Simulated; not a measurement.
**Run report: Al$_{3}$Ni$_{2}$, geometry relaxation (part 2 of 2)**

Al$_{3}$Ni$_{2}$ (P-3m1, 5 atoms in the cell); DFT r2SCAN, scalar-relativistic, plane waves, PAW, no spin polarisation; cutoff 500 eV, 12×12×8 k-mesh, Gaussian smearing of 0.1 eV. The structure derives from a Materials Project entry. It belongs to a series of runs on one base structure; here: biaxial strain in the a-b plane, c and atoms relaxed: +2.0 %.

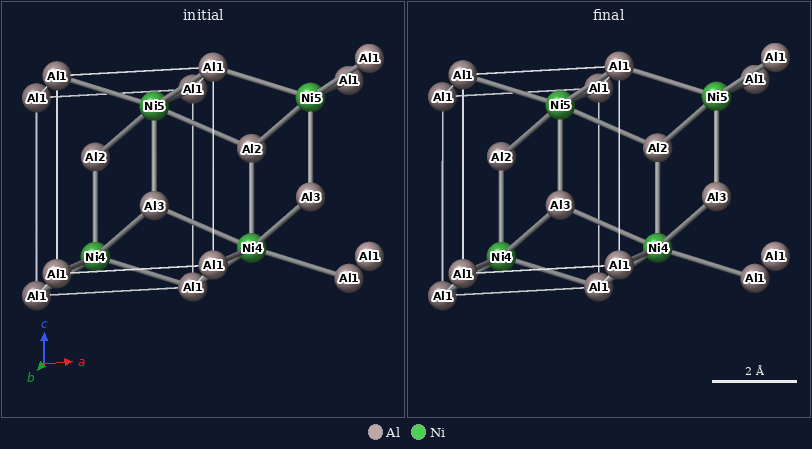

Before (left) and after (right) the relaxation, at one scale (ball-and-stick view of the cell of the calculation, repeated 2 × 1 × 1, seen at an oblique angle). Over 3 geometry steps the energy falls by 0.4 meV per atom. The largest force component goes from 0.036 to 0.00016 eV/Å. Pressure: −3.47 GPa at the start and −4.21 GPa at the end. The atoms keep their places relative to the cell (all moves are under 0.005 Å). The drawn cell changes as follows: a = b stay at 4.087 Å, c 4.803 → 4.828 Å (+0.5 %); the volume changes by +0.5 %. Among the contacts that change: Al2–Ni4 2.414 → 2.429 Å. The space group stays P-3m1 (No. 164). A last SCF at the same geometry on a re-selected plane-wave basis shifts the energy by next to nothing (0.0 meV per atom). (Atoms are counted from 1 in the order of the input.)

```
basis re-selected at this cell: Δ(F+E_penalty+E_count) = -1.473e-4 eV, ΔP = +0.002 GPa vs the last step (what re-selecting the basis moved, of the pressure what is left beyond the Pulay correction that the steps carried, after the strain that the cell walked since its last selection, with what the two solves' SCF thresholds leave and, on support functions, any second-order correction that the steps lacked; it is no measure of the basis error at this ecutwfc). This SCF's stress stands 4.64e-3 GPa from its target on what of the cell is left free (relax.cell.stress_tol is 1.50e-2 GPa) and its largest allowed force component is 1.56e-4 eV/Å (relax.f_tol is 8.00e-3 eV/Å): within both
SCF converged after 7 iterations
Free energy (F): -13314.969476 eV
Harris-Foulkes:  -13314.969476 eV  (|F-HF|=3.64e-12)
Internal energy: -13314.963955 eV  (E = F + TS)
E sigma→0 (E₀):  -13314.966715 eV
Entropy (-TS):   -0.005522 eV (-1.104 meV/atom)
Fermi energy:    10.754320 eV
--- Per-component energies (eV) ---
  E_band       = -826.614723
  E_kinetic    = 641.813366
  E_local      = -10318.395943  (includes V_loc(G=0)·N_el)
  E_nonlocal   = 1307.139200
  E_hartree    = 4494.139109
  E_xc         = -270.520428
  E_vxc        = -332.527848  (∫ρ·V_xc dr)
  E_paw        = -4709.495958  (= ΣΔE_a)
  E_vpaw       = -1135.026330  (= ΣTr[D̂ρ^β])
  E_aug_tail   = 0.000458  (compensation charges beyond the density's cutoff)
  E_vtau       = 22.104319  (kinetic-family band-sum trace: ∫τ·v_τ [+ j·A + Jᵃ·Aᵃ] dr)
  E_ewald      = -4458.863298
  E_core_change = -0.780461  (= ΣΔE_core)
  E_smearing   = -0.005522  (= −TS)
  E_closure    = 0.000000  (closes the sum)
  Σ components = -13314.969476   (vs F -13314.969476, Δ=0.00e0)
--- Forces (eV/Å), atoms counted from 1 ---
  atom   1  Al     0.00000000     0.00000000     0.00000000
  atom   2  Al     0.00000000    -0.00000000     0.00015607
  atom   3  Al     0.00000000     0.00000000    -0.00015607
  atom   4  Ni     0.00000000     0.00000000    -0.00000504
  atom   5  Ni    -0.00000000     0.00000000     0.00000504
  max |Σ_I F_I| component: 1.39e-17 eV/Å
--- Stress (GPa, compression-positive) ---
       -6.314116      -0.000000       0.000000
       -0.000000      -6.314116      -0.000000
        0.000000      -0.000000       0.004637
  P = ⅓ Tr σ = -4.2079 GPa (-42.079 kbar)
--- Band table (eV; the first three rows and the last of 131) ---
  k-point 0: bands = ["-96.1562", "-96.1516", "-55.1167", "-55.1044", "-55.0682", "-55.0682", "-55.0484", "-55.0484", "-0.1029", "5.5781", "6.0051", "7.1991", "7.1991", "7.8480", "7.8480", "8.6875", "8.6875", "9.0683", "9.1265", "9.1265", "9.5314", "11.8921", "11.8921", "13.8522", "13.8522", "15.3548", "15.4981", "17.9672"]
  k-point 1: bands = ["-96.1562", "-96.1516", "-55.1167", "-55.1044", "-55.0682", "-55.0682", "-55.0484", "-55.0484", "-0.0001", "4.7244", "6.5672", "7.1839", "7.1839", "7.8315", "7.8315", "8.7154", "8.7154", "8.8719", "9.1386", "9.1386", "10.2157", "12.0042", "12.0042", "13.8952", "13.8952", "15.3427", "15.5520", "17.1440"]
  k-point 2: bands = ["-96.1562", "-96.1516", "-55.1167", "-55.1045", "-55.0682", "-55.0682", "-55.0484", "-55.0484", "0.3027", "3.6282", "6.9666", "7.1490", "7.1490", "7.7923", "7.7923", "8.7578", "8.7968", "8.7968", "9.1495", "9.1495", "11.5843", "12.3376", "12.3376", "14.0074", "14.0074", "15.3112", "15.7118", "16.0057"]
  k-point 130: bands = ["-96.1539", "-96.1539", "-55.1128", "-55.1128", "-55.0713", "-55.0563", "-55.0563", "-55.0457", "4.8417", "5.0019", "5.0019", "5.4166", "5.4166", "6.3262", "8.0881", "8.0881", "8.2647", "8.8858", "8.9770", "8.9770", "9.1812", "9.4638", "9.4638", "10.7500", "17.0175", "17.7342", "17.7342", "19.0194"]
--- Relaxed structure (4 steps of the walk, 4 accepted, 1 SCFs on fresh bases) ---
  F+E_penalty+E_count = -13314.96947621 eV   max|allowed force component| = 1.561e-4 eV/Å   (the final SCF, on the basis selected at the relaxed cell)
  cell:  # Å, volume = 69.8375 Å³
    - [4.086855800263291, -2.886732170639464e-11, 7.855570469064015e-19]
    - [-2.043427900106645, 3.539320944646225, -1.5711140938127937e-18]
    - [9.232473385427155e-19, -1.5991112983347999e-18, 4.828136330619295]
  atoms:
    - { symbol: Al, position: [8.409480833958801e-36, 1.0854706492450467e-35, -1.692941248102289e-21] }
    - { symbol: Al, position: [0.33333333333333326, 0.6666666666666665, 0.6480282064074158] }
    - { symbol: Al, position: [0.6666666666666665, 0.3333333333333333, 0.35197179359258424] }
    - { symbol: Ni, position: [0.33333333333333326, 0.6666666666666665, 0.1449384356776031] }
    - { symbol: Ni, position: [0.6666666666666665, 0.3333333333333333, 0.8550615643223967] }
```

Trajectory as extended XYZ (Å, eV, eV/Å), 5 frames, from step=1 to step=5:
```
5
Lattice="4.0869 0.0000 0.0000 -2.0434 3.5393 0.0000 0.0000 0.0000 4.8032" Properties=species:S:1:pos:R:3:forces:R:3 step=1 energy=-13314.96737 pressure_GPa=-3.47
Al    0.0000    0.0000    0.0000    0.0000   0.0000   0.0000
Al    0.0000    2.3595    3.1135    0.0000   0.0000  -0.0174
Al    2.0434    1.1798    1.6897    0.0000   0.0000   0.0174
Ni    0.0000    2.3595    0.6990    0.0000   0.0000  -0.0360
Ni    2.0434    1.1798    4.1041    0.0000   0.0000   0.0360
5
Lattice="4.0869 0.0000 0.0000 -2.0434 3.5393 0.0000 0.0000 0.0000 4.8182" Properties=species:S:1:pos:R:3:forces:R:3 step=2 energy=-13314.96908 pressure_GPa=-3.92
Al    0.0000    0.0000    0.0000    0.0000   0.0000   0.0000
Al    0.0000    2.3595    3.1216    0.0000   0.0000   0.0055
Al    2.0434    1.1798    1.6967    0.0000   0.0000  -0.0055
Ni    0.0000    2.3595    0.6987    0.0000   0.0000  -0.0075
Ni    2.0434    1.1798    4.1196    0.0000   0.0000   0.0075
5
Lattice="4.0869 0.0000 0.0000 -2.0434 3.5393 0.0000 0.0000 0.0000 4.8278" Properties=species:S:1:pos:R:3:forces:R:3 step=3 energy=-13314.96933 pressure_GPa=-4.20
Al    0.0000    0.0000    0.0000    0.0000   0.0000   0.0000
Al    0.0000    2.3595    3.1284    0.0000   0.0000   0.0018
Al    2.0434    1.1798    1.6994    0.0000   0.0000  -0.0018
Ni    0.0000    2.3595    0.6996    0.0000   0.0000   0.0011
Ni    2.0434    1.1798    4.1282    0.0000   0.0000  -0.0011
5
Lattice="4.0869 0.0000 0.0000 -2.0434 3.5393 0.0000 0.0000 0.0000 4.8281" Properties=species:S:1:pos:R:3:forces:R:3 step=4 energy=-13314.96933 pressure_GPa=-4.21
Al    0.0000    0.0000    0.0000    0.0000   0.0000   0.0000
Al    0.0000    2.3595    3.1288    0.0000   0.0000   0.0002
Al    2.0434    1.1798    1.6994    0.0000   0.0000  -0.0002
Ni    0.0000    2.3595    0.6998    0.0000   0.0000   0.0000
Ni    2.0434    1.1798    4.1284    0.0000   0.0000   0.0000
5
Lattice="4.0869 0.0000 0.0000 -2.0434 3.5393 0.0000 0.0000 0.0000 4.8281" Properties=species:S:1:pos:R:3:forces:R:3 step=5 energy=-13314.96948 pressure_GPa=-4.21
Al    0.0000    0.0000    0.0000    0.0000   0.0000   0.0000
Al    0.0000    2.3595    3.1288    0.0000   0.0000   0.0002
Al    2.0434    1.1798    1.6994    0.0000   0.0000  -0.0002
Ni    0.0000    2.3595    0.6998    0.0000   0.0000   0.0000
Ni    2.0434    1.1798    4.1284    0.0000   0.0000   0.0000
```

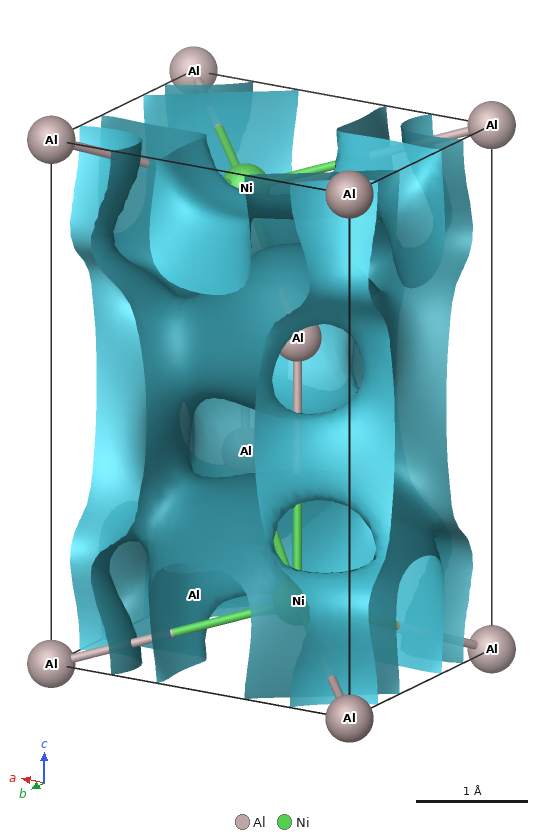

Isosurface of the electron localisation function at 0.45 (cyan), seen at an oblique angle. Only the valence region is drawn (cores and ρ < 0.01 e/Å³ removed). Sticks mark near contacts. The outline is the cell set on symmetry axes. Profiles from the grid: Al–Ni (2.40 Å): the ELF is about 0.40 at the midpoint, which marks metallic bonding. Ni–Ni (2.74 Å): the ELF is about 0.30 at the midpoint (no localised pair between them). The plotted fields are those of the smooth pseudo-waves, so they aren't physical inside the PAW spheres.

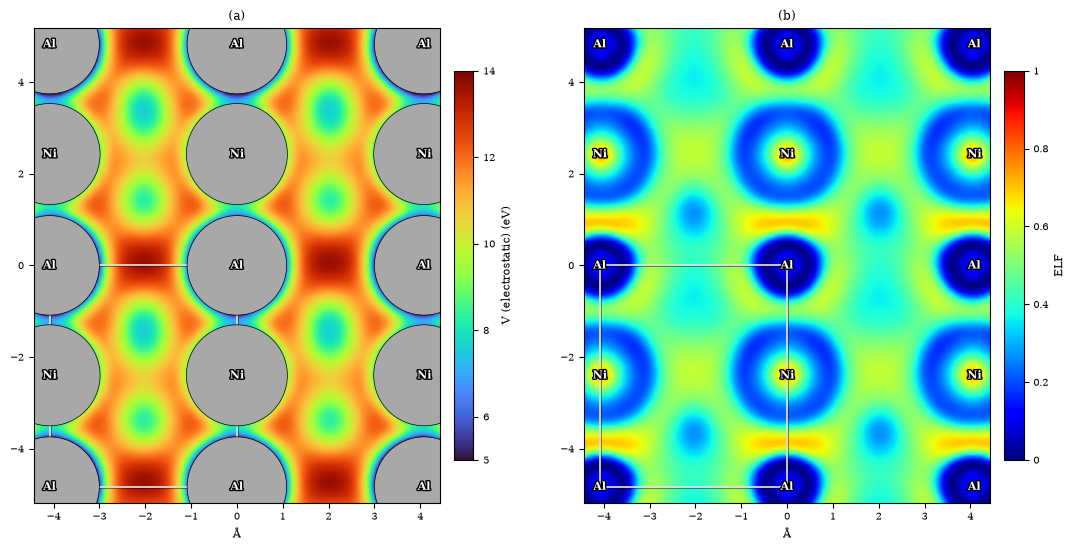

(a) electrostatic potential energy of an electron; (b) electron localisation function on the (100) plane of the conventional cell. Grey discs, where drawn, cover atomic cores. Atoms in the plane: Al and Ni. Al–Ni (2.43 Å): the ELF peaks at about 0.70 between the atoms. The strong features right at Ni lie inside the PAW spheres (semicore, d or f shells) and say nothing about bonding. Outside the cores the potential energy rises away from the atoms and is highest about 1.6 Å from the nearest atoms; outside the discs it spans about 8 eV, and its zero is arbitrary.

This output came from the following input.

The input:
```yaml
crystal:
  lattice:
    - [4.0868558003, 0.0, 0.0]
    - [-2.0434279001, 3.5393209446, 0.0]
    - [0.0, 0.0, 4.8031887124]
  atoms:
    - { symbol: Al, position: [0.0, 0.0, 0.0] }
    - { symbol: Al, position: [0.3333333333, 0.6666666667, 0.6482093499] }
    - { symbol: Al, position: [0.6666666667, 0.3333333333, 0.3517906501] }
    - { symbol: Ni, position: [0.3333333333, 0.6666666667, 0.1455386011] }
    - { symbol: Ni, position: [0.6666666667, 0.3333333333, 0.8544613989] }
basis:
  ecutwfc: 500
kpoints:
  mp_grid: { grid: [12, 12, 8] }
hamiltonian:
  xc: r2scan
scf:
  occupations: { method: gaussian, width: 0.1 }
output:
  forces: true
  stress: true
  eigenvalues: true
  write_density: true
  write_potential: true
  elf: true
  volumetric_format: npy
relax:
  adjacent_minimum: "off"
  f_tol: 0.008
  max_steps: 40
  cell: { stress_tol: 0.015, fix: [a, b, gamma] }
```

Launch command:
```bash
dft run input.yaml --threads 1 --pin off --max-ram 2560MiB --backend cpu --events-out ev --progress --plain --runs-dir out
```

Results in brief:

- outcome: converged
- space group (tolerance 0.01 Å): P-3m1 (164)
- electrons treated: 45
- free energy: −13314.9695 eV
- Fermi energy: 10.754 eV
- gap on the k-point mesh: none (metallic)
- pressure: −4.21 GPa
- final volume: 69.84 Å³
- largest force (length of the vector) at the end: under 0.001 eV/Å
- final cell: a = 4.087 Å, b = 4.087 Å, c = 4.828 Å, α = 90.00°, β = 90.00°, γ = 120.00°
- hardware: 1 thread of Oxide Virtual Turin-like (Zen 5), 32 GiB of memory available, shared host
- wall time: 2.5 min
- peak memory: 0.71 GiB

Notes:

The run has no spin polarisation, so a magnetic state may lie lower.
